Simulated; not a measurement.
HfN: geometry relaxation (part 1 of 2)

HfN (P1, 2 atoms in the cell), computed with DFT PBEsol, scalar-relativistic, plane waves, PAW, no spin polarisation.

The structure derives from a Materials Project entry. It belongs to a series of runs on one base structure; here: all atoms moved at random, sigma 0.1 A a component; relaxed back. Figures and captions count atoms from 1; the log counts them from 0 in places.

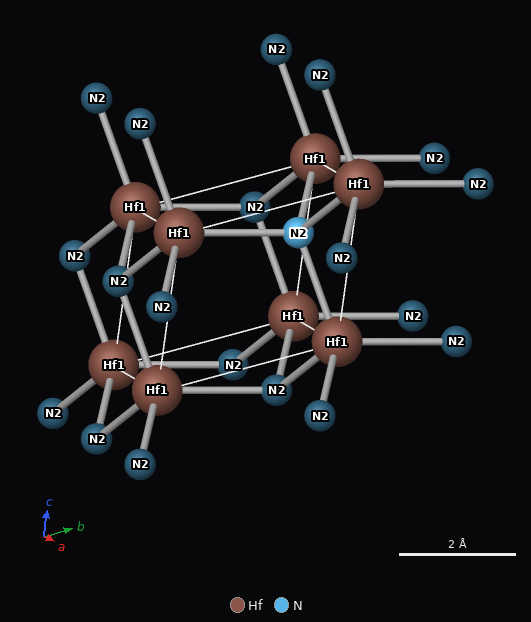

Figure 1. The starting structure (ball-and-stick view of the cell of the calculation, seen slightly off an axis; neighbours outside the cell are drawn fainter; atoms are numbered from 1 in the order of the input).

Key numbers

| quantity | value |
| --- | --- |
| outcome | converged |
| space group (tolerance 0.01 Å) | P1 (1) → F-43m (216) |
| electrons treated | 31 |
| free energy | −15979.5706 eV |
| Fermi energy | 18.196 eV |
| gap on the k-point mesh | none (metallic) |
| pressure | 0.02 GPa |
| final volume | 28.84 Å³ |
| largest force (length of the vector) at the end | under 0.001 eV/Å |
| final cell | a = 3.442 Å, b = 3.442 Å, c = 3.442 Å, α = 60.00°, β = 60.00°, γ = 60.00° |
| hardware | 1 thread of Oxide Virtual Turin-like (Zen 5), 32 GiB of memory available, shared host |
| wall time | 2.8 min |
| peak memory | 0.87 GiB |

Remarks

Spin–orbit coupling is left out, which matters for Hf. The cell holds an odd number of electrons but the run has no spin polarisation.

Input file
```yaml
crystal:
  lattice:
    - [0.0, 2.43353409, 2.43353409]
    - [2.43353409, 0.0, 2.43353409]
    - [2.43353409, 2.43353409, 0.0]
  atoms:
    - { symbol: Hf, position: [0.0129172337, -0.0066887448, 0.0147292811] }
    - { symbol: "N", position: [0.7370827663, 0.7566887448, 0.7352707189] }
basis:
  ecutwfc: 420
kpoints:
  mp_grid: { grid: [12, 12, 12] }
hamiltonian:
  xc: pbesol
scf:
  occupations: { method: gaussian, width: 0.15 }
output:
  forces: true
  stress: true
  eigenvalues: true
  write_density: true
  write_potential: true
  elf: true
  volumetric_format: npy
relax:
  adjacent_minimum: "off"
  f_tol: 0.01
  max_steps: 80
  cell: { stress_tol: 0.1 }
```

Launched with:
```bash
dft run input.yaml --threads 1 --pin off --max-ram 2560MiB --backend cpu --events-out ev --progress --plain --runs-dir out
```

The program's output
```
Engine: dft, x86_64-unknown-linux-gnu
Pseudopotentials: kind: paw
Pseudopotential: Hf, paw, valence charge 26, recommended cutoff 420 eV (normal), Hf.paw
Pseudopotential: N, paw, valence charge 5, recommended cutoff 420 eV (normal), N.paw
Functional definition: PBEsol
  exchange = pbesol_x
  correlation = pbesol_c
Crystal: 2 atoms, lattice volume = 28.823 Å³
Basis set: ecut = 420 eV, 537 PW (Γ), exchange–correlation on 48×48×48 points (8 copies of the dense FFT grid, shifted against one another)
Bands: 20, of which v1, the nominal top of the filled ones, is band 16 counted from 1 (15 counted from 0)
Symmetry: 1 space group operations
Space group: P1 (ITA 1), of the structure as read, at distance tolerance 3.1e-5 Å
k-points: 868 of 1728 (time reversal used)
Non-local potential: Hf, projectors of the file, l = 0: 3, l = 1: 2, l = 2: 2, l = 3: 3
Non-local potential: N, projectors of the file, l = 0: 2, l = 1: 2, l = 2: 1
PAW form: soft (Blöchl's): semilocal exchange-correlation on the pseudo side does not see the compensation charge
PAW frozen core: Hf, regenerated for the run's functional, and the local potential with it (the file was generated under x = pbe(κ = 0.804, μ = 0.2195149727645171), c = pbe(β = 0.06672455060314922))
PAW frozen core: N, regenerated for the run's functional, and the local potential with it (the file was generated under x = pbe(κ = 0.804, μ = 0.2195149727645171), c = pbe(β = 0.06672455060314922))
PAW one-centre angular grid: Hf, 590 points (default); XC on 64 Gauss nodes
PAW one-centre angular grid: N, 110 points (default); XC on 64 Gauss nodes
Initial density: superposition of atomic densities (neutral atoms: chi_scale 0, normalization atom), corrected by the library's trained network
Initial wavefunctions: pseudopotential atomic-orbital guess
Functional: x = pbesol(κ = 0.804, μ = 0.12345679012345678), c = pbesol(β = 0.046)
SCF iter   1: F=—  HF=-15979.466444 eV  |F-HF|=—  |Δ(HF+E_count)|=         —  Δρ=1.56e-2  dr2=7.37e-2  ethr=1.77e-3  ⟨swp⟩=4.3  Hψ=66823  notcnv=0
preconditioner: auto → Kerker (q_TF=auto, 2.762 Å⁻¹)  [metal: Δε(μ)=0.004 eV  Ē_g=18.357 eV  σ=0.150 eV  W_gap=0.02  n_scr=14 (ndim 8)  ℏωp=37.2 eV  f_vac=0.003  D(μ)=0.67/eV (n_scr^D=0)]
SCF iter   2: F=—  HF=-15979.449503 eV  |F-HF|=—  |Δ(HF+E_count)|=   1.69e-2  Δρ=3.16e-3  dr2=2.80e-3  ethr=2.38e-4  ⟨swp⟩=1.2  Hψ=24574  notcnv=0  defer=44
SCF iter   3: F=—  HF=-15979.449371 eV  |F-HF|=—  |Δ(HF+E_count)|=   1.32e-4  Δρ=1.45e-3  dr2=4.58e-4  ethr=9.04e-6  ⟨swp⟩=2.6  Hψ=27173  notcnv=0  defer=44
SCF iter   4: F=—  HF=-15979.449459 eV  |F-HF|=—  |Δ(HF+E_count)|=   8.78e-5  Δρ=6.77e-4  dr2=1.29e-4  ethr=1.48e-6  ⟨swp⟩=2.0  Hψ=29393  notcnv=0  defer=44
SCF iter   5: F=—  HF=-15979.449423 eV  |F-HF|=—  |Δ(HF+E_count)|=   3.54e-5  Δρ=2.59e-4  dr2=2.20e-5  ethr=4.17e-7  ⟨swp⟩=2.2  Hψ=26873  notcnv=0  defer=44
SCF iter   6: F=—  HF=-15979.449422 eV  |F-HF|=—  |Δ(HF+E_count)|=   1.29e-6  Δρ=7.59e-5  dr2=1.79e-6  ethr=7.10e-8  ⟨swp⟩=2.2  Hψ=22421  notcnv=0  defer=44
SCF iter   7: F=—  HF=-15979.449422 eV  |F-HF|=—  |Δ(HF+E_count)|=   1.27e-8  Δρ=2.32e-5  dr2=1.15e-7  ethr=5.78e-9  ⟨swp⟩=2.0  Hψ=26954  notcnv=0  defer=44
SCF iter   8: F=-15979.449422 eV  HF=-15979.449422 eV  |F-HF|=4.49e-9  |Δ(HF+E_count)|=   1.07e-7  Δρ=4.13e-6  dr2=5.73e-9  ethr=3.23e-10  ⟨swp⟩=9.9  Hψ=116737  notcnv=0
SCF 1 converged in 8 iterations: F = -15979.449422 eV  dr2 = 5.73e-9
  greatest PAW one-centre occupation: 0.998 electrons in one spin orbital (limit 2), on the Hf atom at site 0 (counted from 0), in its partial waves of l = 3
relax step   1: F+E_penalty+E_count = -15979.44942208 eV  Δ(F+E_penalty+E_count) = +0.000e0 eV  max|allowed force component| = 1.679e0 eV/Å  Δτ_max = 0.0000 Å  P = +2.143 GPa  Ω = 28.823 Å³  (8 SCF iters, dr2 threshold 1.00e-7 eV, accepted)
Crystal: 2 atoms, lattice volume = 28.815 Å³
Initial density: handed on by an earlier stage of this run
Initial wavefunctions: those handed on with the density
iter 1 solved again at ethr=4.12e-5 eV; its pass at ethr=3.10e-3 eV (dr2=1.28e-2 eV) is discarded
SCF iter   1: F=—  HF=-15979.560164 eV  |F-HF|=—  |Δ(HF+E_count)|=         —  Δρ=1.00e-2  dr2=1.29e-2  ethr=4.12e-5  ⟨swp⟩=1.8  Hψ=82115  notcnv=0
preconditioner: auto → Kerker (q_TF=auto, 2.762 Å⁻¹)  [metal: Δε(μ)=0.003 eV  Ē_g=18.370 eV  σ=0.150 eV  W_gap=0.01  n_scr=14 (ndim 8)  ℏωp=37.3 eV  f_vac=0.009  D(μ)=0.85/eV (n_scr^D=8)]
SCF iter   2: F=—  HF=-15979.557002 eV  |F-HF|=—  |Δ(HF+E_count)|=   3.16e-3  Δρ=5.47e-3  dr2=4.57e-3  ethr=4.12e-5  ⟨swp⟩=1.0  Hψ=17360  notcnv=0
SCF iter   3: F=—  HF=-15979.555356 eV  |F-HF|=—  |Δ(HF+E_count)|=   1.65e-3  Δρ=6.23e-4  dr2=8.48e-5  ethr=1.47e-5  ⟨swp⟩=2.0  Hψ=27196  notcnv=0
SCF iter   4: F=—  HF=-15979.555366 eV  |F-HF|=—  |Δ(HF+E_count)|=   1.06e-5  Δρ=2.93e-4  dr2=1.85e-5  ethr=2.74e-7  ⟨swp⟩=2.0  Hψ=30865  notcnv=0
SCF iter   5: F=—  HF=-15979.555346 eV  |F-HF|=—  |Δ(HF+E_count)|=   2.00e-5  Δρ=1.17e-4  dr2=4.33e-6  ethr=5.98e-8  ⟨swp⟩=2.0  Hψ=30909  notcnv=0
SCF iter   6: F=—  HF=-15979.555346 eV  |F-HF|=—  |Δ(HF+E_count)|=   7.25e-7  Δρ=4.99e-5  dr2=8.72e-7  ethr=1.40e-8  ⟨swp⟩=2.0  Hψ=26661  notcnv=0
SCF iter   7: F=-15979.555346 eV  HF=-15979.555346 eV  |F-HF|=1.23e-8  |Δ(HF+E_count)|=   5.05e-8  Δρ=1.55e-5  dr2=6.62e-8  ethr=6.45e-10  ⟨swp⟩=9.1  Hψ=128056  notcnv=0
SCF 2 converged in 7 iterations: F = -15979.555346 eV  dr2 = 6.62e-8
relax step   2: F+E_penalty+E_count = -15979.55534569 eV  Δ(F+E_penalty+E_count) = -1.059e-1 eV  max|allowed force component| = 5.864e-1 eV/Å  Δτ_max = 0.0469 Å  P = +0.446 GPa  Ω = 28.815 Å³  energy of the carried Pulay correction = +2.030e-5 eV  (7 SCF iters, dr2 threshold 2.00e-7 eV, accepted)
Crystal: 2 atoms, lattice volume = 28.676 Å³
iter 1 solved again at ethr=1.46e-5 eV; its pass at ethr=3.10e-3 eV (dr2=4.52e-3 eV) is discarded
SCF iter   1: F=—  HF=-15979.571948 eV  |F-HF|=—  |Δ(HF+E_count)|=         —  Δρ=5.48e-3  dr2=4.84e-3  ethr=1.46e-5  ⟨swp⟩=2.0  Hψ=81734  notcnv=0
preconditioner: auto → Kerker (q_TF=auto, 2.764 Å⁻¹)  [metal: Δε(μ)=0.005 eV  Ē_g=18.399 eV  σ=0.150 eV  W_gap=0.02  n_scr=14 (ndim 8)  ℏωp=37.3 eV  f_vac=0.008  D(μ)=0.98/eV (n_scr^D=8)]
SCF iter   2: F=—  HF=-15979.570660 eV  |F-HF|=—  |Δ(HF+E_count)|=   1.29e-3  Δρ=2.98e-3  dr2=1.71e-3  ethr=1.46e-5  ⟨swp⟩=1.0  Hψ=17360  notcnv=0
SCF iter   3: F=—  HF=-15979.570023 eV  |F-HF|=—  |Δ(HF+E_count)|=   6.37e-4  Δρ=4.57e-4  dr2=5.10e-5  ethr=5.50e-6  ⟨swp⟩=2.0  Hψ=27324  notcnv=0
SCF iter   4: F=—  HF=-15979.569980 eV  |F-HF|=—  |Δ(HF+E_count)|=   4.35e-5  Δρ=2.74e-4  dr2=1.50e-5  ethr=1.65e-7  ⟨swp⟩=2.0  Hψ=30875  notcnv=0
SCF iter   5: F=—  HF=-15979.569976 eV  |F-HF|=—  |Δ(HF+E_count)|=   3.77e-6  Δρ=1.17e-4  dr2=3.41e-6  ethr=4.83e-8  ⟨swp⟩=2.0  Hψ=25925  notcnv=0
SCF iter   6: F=—  HF=-15979.569975 eV  |F-HF|=—  |Δ(HF+E_count)|=   4.19e-7  Δρ=3.28e-5  dr2=3.55e-7  ethr=1.10e-8  ⟨swp⟩=2.0  Hψ=20561  notcnv=0
SCF iter   7: F=-15979.569975 eV  HF=-15979.569975 eV  |F-HF|=3.65e-8  |Δ(HF+E_count)|=   1.93e-8  Δρ=9.12e-6  dr2=1.87e-8  ethr=6.45e-10  ⟨swp⟩=10.0  Hψ=130597  notcnv=0
SCF 3 converged in 7 iterations: F = -15979.569975 eV  dr2 = 1.87e-8
  Residual-converged pass: ⟨swp⟩=1.1  Hψ=20882  notcnv=0  max |occ|·‖R‖ = 7.1e-9 eV (tolerance 1.0e-8 eV)  dr2=1.87e-8  dr2_onsite=4.08e-8  max |Δocc| = 1.3e-10
relax step   3: F+E_penalty+E_count = -15979.56997538 eV  Δ(F+E_penalty+E_count) = -1.463e-2 eV  max|allowed force component| = 4.616e-2 eV/Å  Δτ_max = 0.0218 Å  P = +1.177 GPa  Ω = 28.676 Å³  energy of the carried Pulay correction = +3.577e-4 eV  (7 SCF iters, dr2 threshold 2.00e-7 eV, accepted)
Crystal: 2 atoms, lattice volume = 28.836 Å³
iter 1 solved again at ethr=1.06e-6 eV; its pass at ethr=3.10e-3 eV (dr2=3.29e-4 eV) is discarded
SCF iter   1: F=—  HF=-15979.570692 eV  |F-HF|=—  |Δ(HF+E_count)|=         —  Δρ=1.31e-3  dr2=2.99e-4  ethr=1.06e-6  ⟨swp⟩=2.1  Hψ=89882  notcnv=0
preconditioner: auto → Kerker (q_TF=auto, 2.761 Å⁻¹)  [metal: Δε(μ)=0.104 eV  Ē_g=18.384 eV  σ=0.150 eV  W_gap=0.34  n_scr=14 (ndim 8)  ℏωp=37.2 eV  f_vac=0.009  D(μ)=0.98/eV (n_scr^D=8)]
SCF iter   2: F=—  HF=-15979.570634 eV  |F-HF|=—  |Δ(HF+E_count)|=   5.80e-5  Δρ=6.16e-4  dr2=5.67e-5  ethr=9.64e-7  ⟨swp⟩=2.0  Hψ=23605  notcnv=0
SCF iter   3: F=—  HF=-15979.570626 eV  |F-HF|=—  |Δ(HF+E_count)|=   7.44e-6  Δρ=2.17e-4  dr2=1.15e-5  ethr=1.83e-7  ⟨swp⟩=2.6  Hψ=28748  notcnv=0
SCF iter   4: F=—  HF=-15979.570625 eV  |F-HF|=—  |Δ(HF+E_count)|=   1.32e-6  Δρ=8.65e-5  dr2=2.70e-6  ethr=3.72e-8  ⟨swp⟩=2.0  Hψ=29168  notcnv=0
SCF iter   5: F=—  HF=-15979.570623 eV  |F-HF|=—  |Δ(HF+E_count)|=   1.85e-6  Δρ=5.19e-5  dr2=6.79e-7  ethr=8.72e-9  ⟨swp⟩=2.0  Hψ=30868  notcnv=0
SCF iter   6: F=-15979.570623 eV  HF=-15979.570623 eV  |F-HF|=4.37e-9  |Δ(HF+E_count)|=   4.19e-8  Δρ=1.20e-5  dr2=3.94e-8  ethr=6.45e-10  ⟨swp⟩=9.1  Hψ=140067  notcnv=0
SCF 4 converged in 6 iterations: F = -15979.570623 eV  dr2 = 3.94e-8
  Residual-converged pass: ⟨swp⟩=1.0  Hψ=20838  notcnv=0  max |occ|·‖R‖ = 7.1e-9 eV (tolerance 1.0e-8 eV)  dr2=3.94e-8  dr2_onsite=8.64e-9  max |Δocc| = 2.4e-10
relax step   4: F+E_penalty+E_count = -15979.57062325 eV  Δ(F+E_penalty+E_count) = -6.479e-4 eV  max|allowed force component| = 1.614e-3 eV/Å  Δτ_max = 0.0051 Å  P = +0.013 GPa  Ω = 28.836 Å³  energy of the carried Pulay correction = -3.017e-5 eV  (6 SCF iters, dr2 threshold 2.00e-7 eV, accepted)
Crystal: 2 atoms, lattice volume = 28.837 Å³
iter 1 solved again at ethr=3.43e-9 eV; its pass at ethr=3.10e-3 eV (dr2=1.06e-6 eV) is discarded
SCF iter   1: F=—  HF=-15979.570627 eV  |F-HF|=—  |Δ(HF+E_count)|=         —  Δρ=9.70e-5  dr2=1.03e-6  ethr=3.43e-9  ⟨swp⟩=3.3  Hψ=98034  notcnv=0
preconditioner: auto → Kerker (q_TF=auto, 2.761 Å⁻¹)  [metal: Δε(μ)=0.110 eV  Ē_g=18.384 eV  σ=0.150 eV  W_gap=0.36  n_scr=14 (ndim 8)  ℏωp=37.2 eV  f_vac=0.009  D(μ)=0.98/eV (n_scr^D=8)]
SCF iter   2: F=—  HF=-15979.570630 eV  |F-HF|=—  |Δ(HF+E_count)|=   3.43e-6  Δρ=5.51e-5  dr2=3.68e-7  ethr=3.33e-9  ⟨swp⟩=1.0  Hψ=17360  notcnv=0
SCF iter   3: F=-15979.570630 eV  HF=-15979.570630 eV  |F-HF|=4.53e-9  |Δ(HF+E_count)|=   1.06e-8  Δρ=8.03e-6  dr2=2.02e-8  ethr=1.24e-10  ⟨swp⟩=6.3  Hψ=110379  notcnv=0
SCF 5 converged in 3 iterations: F = -15979.570630 eV  dr2 = 2.02e-8
relax step   5: F+E_penalty+E_count = -15979.57063002 eV  Δ(F+E_penalty+E_count) = -6.776e-6 eV  max|allowed force component| = 1.059e-4 eV/Å  Δτ_max = 0.0003 Å  P = +0.000 GPa  Ω = 28.837 Å³  energy of the carried Pulay correction = -3.448e-5 eV  (3 SCF iters, dr2 threshold 3.86e-8 eV, accepted)
Initial wavefunctions: pseudopotential atomic-orbital guess (no wavefunctions were taken with the density)
iter 1 solved again at ethr=2.29e-8 eV; its pass at ethr=3.10e-3 eV (dr2=7.10e-6 eV) is discarded
SCF iter   1: F=—  HF=-15979.570641 eV  |F-HF|=—  |Δ(HF+E_count)|=         —  Δρ=8.03e-6  dr2=1.99e-8  ethr=2.29e-8  ⟨swp⟩=3.2  Hψ=119507  notcnv=0
preconditioner: auto → Kerker (q_TF=auto, 2.761 Å⁻¹)  [metal: Δε(μ)=0.110 eV  Ē_g=18.384 eV  σ=0.150 eV  W_gap=0.36  n_scr=14 (ndim 8)  ℏωp=37.2 eV  f_vac=0.008  D(μ)=0.98/eV (n_scr^D=8)]
SCF iter   2: F=—  HF=-15979.570645 eV  |F-HF|=—  |Δ(HF+E_count)|=   3.61e-6  Δρ=5.27e-6  dr2=9.38e-9  ethr=6.43e-11  ⟨swp⟩=2.0  Hψ=29682  notcnv=0
SCF iter   3: F=—  HF=-15979.570645 eV  |F-HF|=—  |Δ(HF+E_count)|=   1.20e-9  Δρ=2.88e-6  dr2=3.08e-9  ethr=3.03e-11  ⟨swp⟩=2.0  Hψ=23456  notcnv=0
SCF iter   4: F=—  HF=-15979.570645 eV  |F-HF|=—  |Δ(HF+E_count)|=  3.02e-10  Δρ=7.44e-7  dr2=1.70e-10  ethr=9.92e-12  ⟨swp⟩=2.1  Hψ=27687  notcnv=0
SCF iter   5: F=-15979.570645 eV  HF=-15979.570645 eV  |F-HF|=5.46e-12  |Δ(HF+E_count)|=  1.46e-11  Δρ=3.63e-7  dr2=2.53e-11  ethr=1.00e-12  ⟨swp⟩=6.0  Hψ=85662  notcnv=0
SCF 6 converged in 5 iterations: F = -15979.570645 eV  dr2 = 2.53e-11
relax step   6: F+E_penalty+E_count = -15979.57064495 eV  Δ(F+E_penalty+E_count) = -1.493e-5 eV  max|allowed force component| = 8.693e-5 eV/Å  Δτ_max = 0.0000 Å  P = +0.021 GPa  Ω = 28.837 Å³  stress off target by 2.57e-2 GPa  SCF on the basis re-selected at this cell (its energy is not comparable with the rows above)  (5 SCF iters)
```

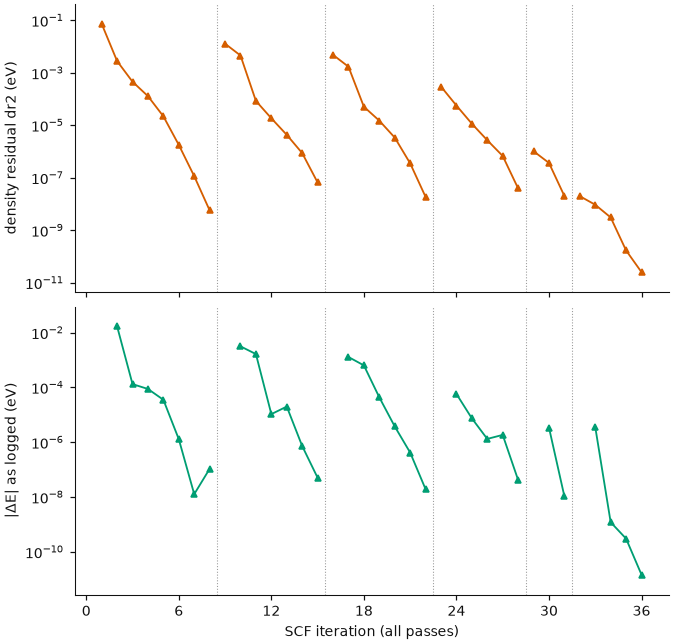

Figure 2. Convergence of the self-consistent field: density residual dr2 and size of the energy change against the SCF iteration. The dotted lines part the SCF passes of the relaxation: geometry steps, rejected trials and re-solves on a re-selected basis. The 6 passes take 3 to 8 iterations each, 36 in all.
